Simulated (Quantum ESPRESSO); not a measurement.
**I: 7 runs along one coordinate**

System: I (1 atom in the cell).
Method: Kohn-Sham DFT of a periodic cell, PBE, SSSP 1.3 efficiency PBE, no spin polarisation (Quantum ESPRESSO 7.5).

The 7 runs differ only in the geometry, by an even scaling of the cell at fixed fractional positions. The structure derives from a Materials Project entry.

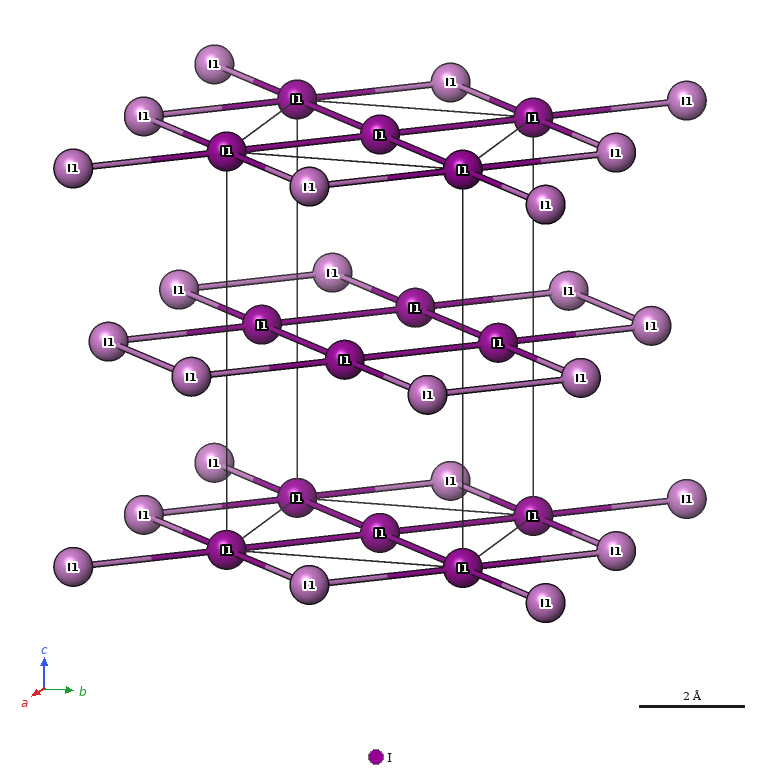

Figure 1. The structure of run 4 (ball-and-stick view of the cell 4 times as large as that of the calculation, set on its symmetry axes, seen slightly off an axis; neighbours outside the cell are drawn fainter; atoms are numbered from 1 in the order of the input).

### Input of run 4
```
&CONTROL
  calculation = 'scf'
  prefix = 'pwscf'
  outdir = './tmp'
  pseudo_dir = './pseudo'
  tprnfor = .true.
  tstress = .true.
  disk_io = 'low'
/
&SYSTEM
  ibrav = 0
  nat = 1
  ntyp = 1
  ecutwfc = 55
  ecutrho = 440
  nbnd = 9
  occupations = 'smearing'
  smearing = 'fd'
  degauss = 0.00367493
/
&ELECTRONS
  conv_thr = 2d-10
  electron_maxstep = 120
  mixing_beta = 0.5
/
ATOMIC_SPECIES
I    126.9045 I.pbe-n-kjpaw_psl.0.2.UPF
CELL_PARAMETERS angstrom
   0.0000000000    2.3656004428    3.9098401324
   2.1922454667    0.0000000000    3.9098401324
   2.1922454667    2.3656004428    0.0000000000
ATOMIC_POSITIONS crystal
I      0.0000000000    0.0000000000    0.0000000000
K_POINTS automatic
9 9 9 0 0 0
```

### File pp_density.in of run 4
```
&INPUTPP
  prefix = 'pwscf'
  outdir = './tmp'
  filplot = 'density.dat'
  plot_num = 0
/
&PLOT
  nfile = 1
  filepp(1) = 'density.dat'
  iflag = 3
  output_format = 6
  fileout = 'density.cube'
/
```

### File pp_potential.in of run 4
```
&INPUTPP
  prefix = 'pwscf'
  outdir = './tmp'
  filplot = 'potential.dat'
  plot_num = 11
/
&PLOT
  nfile = 1
  filepp(1) = 'potential.dat'
  iflag = 3
  output_format = 6
  fileout = 'potential.cube'
/
```

Command:
```bash
OMP_NUM_THREADS=1 pw.x -in pw.in > pw.out
OMP_NUM_THREADS=1 pp.x -in pp_density.in > pp_density.out
OMP_NUM_THREADS=1 pp.x -in pp_potential.in > pp_potential.out
```

Lattice vectors (Å) and fractional positions of run 4:
```
   0.000000    2.365600    3.909840
   2.192245    0.000000    3.909840
   2.192245    2.365600    0.000000
I   0.000000  0.000000  0.000000
```

Run 6 has the same physical settings and fractional positions; its lattice vectors (Å) are:
```
   0.000000    2.396730    3.961291
   2.221094    0.000000    3.961291
   2.221094    2.396730    0.000000
```

### Results, with one run withheld

```tsv
run	volume per atom (Å³)	free energy per atom, from the lowest run given (meV)	pressure (GPa)
1	38.120	19.14	2.20
2	38.931	9.68	1.50
3	39.742	3.59	0.87
4	40.553	0.48	0.32
5	41.364	0.00	−0.16
6	42.175	?	?
7	42.986	5.71	−0.97
```

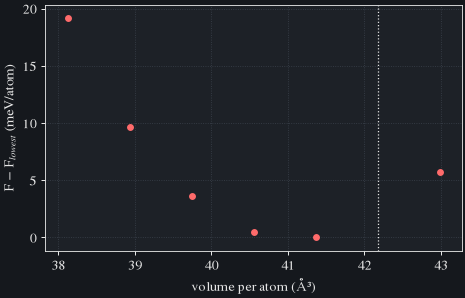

Figure 2. Free energy per atom of the runs given; the dotted line marks run 6.

What should run 6 give?

A cubic polynomial in V^(−2/3) (the Birch–Murnaghan form), fitted to the 6 runs given, misses them by under 0.01 meV per atom. With x = V^(−2/3) − 0.08517 Å⁻², it reads F = 1.3801 + 2452 x + 1.0162e+06 x² + 8.0009e+06 x³ (meV per atom). At run 6 it gives 1.83 meV per atom, and the run itself gives 1.83. The slope of the fit gives a pressure −dF/dV of −0.57 GPa there, and the run prints −0.59 GPa. The fit has its minimum at 41.115 Å³ per atom, where V d²F/dV² gives 24.1 GPa. Cell shape and fractional positions are held, so this is the stiffness under even scaling; the relaxed bulk modulus wasn't computed and can be far lower in a crystal of layers, chains or molecules like this one.

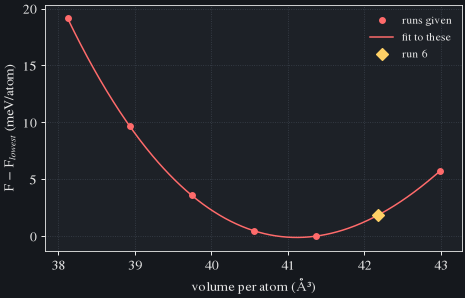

Figure 3. The fit and the withheld run.

### Some lines of the output (run 6)
```
[...]
     unit-cell volume          =     284.6096 (a.u.)^3
     number of k points=   125  Fermi-Dirac smearing, width (Ry)=  0.0037
     total energy              =    -378.90363003 Ry
     total energy              =    -378.90370099 Ry
     total energy              =    -378.90380112 Ry
     total energy              =    -378.90380287 Ry
     total energy              =    -378.90380300 Ry
     total energy              =    -378.90380301 Ry
     the Fermi energy is     3.3950 ev
!    total energy              =    -378.90380301 Ry
     The total energy is F=E-TS. E is the sum of the following terms:
     Computing stress (Cartesian axis) and pressure
          total   stress  (Ry/bohr**3)                   (kbar)     P=       -5.94
```

Notes: The cell holds an odd number of electrons but the run has no spin polarisation.

Run times: 7 timed runs behind this (PBE single point) took 28 to 37 s of wall time each (median 33 s), on one thread of Arm Neoverse V1. The hosts were shared, so the times are rough.
